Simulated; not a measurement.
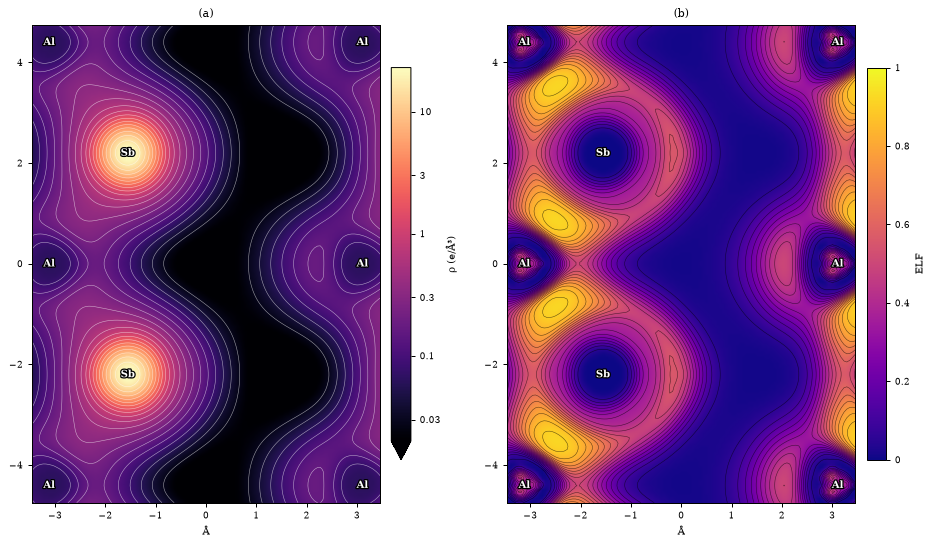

Figure 1: AlSb. (a) valence charge density (pseudo); (b) electron localisation function on the (101) plane of the conventional cell.

Space group F-43m; a structure from a database of computed crystals, not necessarily the ambient phase.

Level of theory: DFT PBE, scalar-relativistic, plane waves, PAW.

In a PAW calculation such maps are meaningful between the atoms, not at the nuclei.

Input file:

```
crystal:
  lattice:
    - [0.0, 3.1126880592, 3.1126880592]
    - [3.1126880592, 0.0, 3.1126880592]
    - [3.1126880592, 3.1126880592, 0.0]
  atoms:
    - { symbol: Al, position: [0.0, 0.0, 0.0] }
    - { symbol: Sb, position: [0.25, 0.25, 0.25] }
basis:
  ecutwfc: 420
kpoints:
  mp_grid: { grid: [8, 8, 8] }
  band_path: { path: [VBM, CBM], npoints: 2 }
hamiltonian:
  xc: pbe
scf:
  occupations: { method: gaussian, width: 0.02 }
output:
  forces: true
  stress: true
  eigenvalues: true
  write_density: true
  write_potential: true
  elf: true
  volumetric_format: npy
```

Command:

```sh
dft run input.yaml --threads 4 --pin off --max-ram 8192MiB --backend cpu --events-out ev --progress --plain --runs-dir out
```

Below, planes, directions and counts refer to the conventional cell (a = 6.23 Å, b = 6.23 Å, c = 6.23 Å, α = 90.00°, β = 90.00°, γ = 90.00°).

> What do the fields say about this system?

- The section cuts through Al and Sb sites.
- Al–Sb (2.70 Å): ρ is about 0.39 e/Å³ halfway; the ELF peaks at about 0.90 between the atoms: localised, covalent bonding.
- Between the atoms the lowest density in this plane is 0.01 e/Å³.

> Metal or insulator at this level of theory?

It is gapped, with a Kohn–Sham gap of 1.2 eV on the k-point mesh (the band edges may lie off the mesh, which would make the gap smaller).

Run time: a run of the PBE single point behind this (2 atoms in its input) took 2.6 s on 4 threads of Arm Neoverse V2, with a peak memory of 0.34 GiB. The host was shared with other jobs. The program was a development build.
